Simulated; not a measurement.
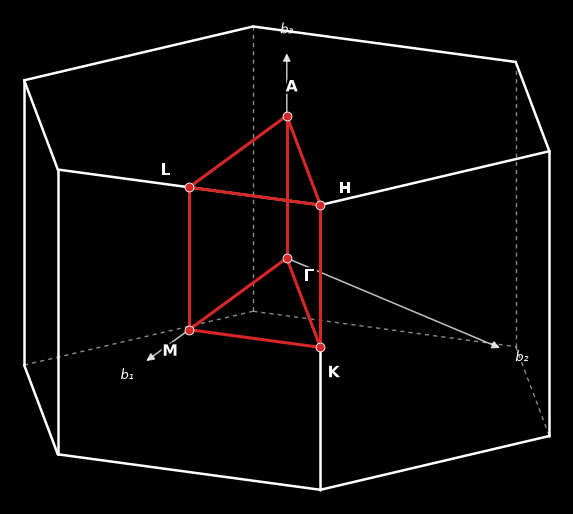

For SnIr, coordinates from a relaxation at fixed volume with DFT PBE, scalar-relativistic, plane waves, PAW: the figure shows the first Brillouin zone with its special points and a band path. All values are computed from the atomic coordinates in the standard setting (tolerance 0.002 Å).

Labels and path follow the convention of Hinuma et al. (2017), as computed by seekpath; the arrows show the directions of the reciprocal primitive vectors b₁, b₂, b₃.

### Which Bravais lattice has this zone?

A primitive hexagonal lattice (hP; extended symbol hP2). The zone is a hexagonal prism in its combinatorial type: 8 faces (6 with 4 edges, 2 with 6 edges), 18 edges, 12 vertices.

### Write the standard path through the labelled points.

Γ–M–K–Γ–A–L–H–A | L–M | H–K

Cost: the PBE fixed-volume relaxation behind this (4 atoms in its input) took 26 s (wall time) on one thread of Intel Xeon 6975P-C (Granite Rapids). The host was shared with other jobs. The program was a development build.
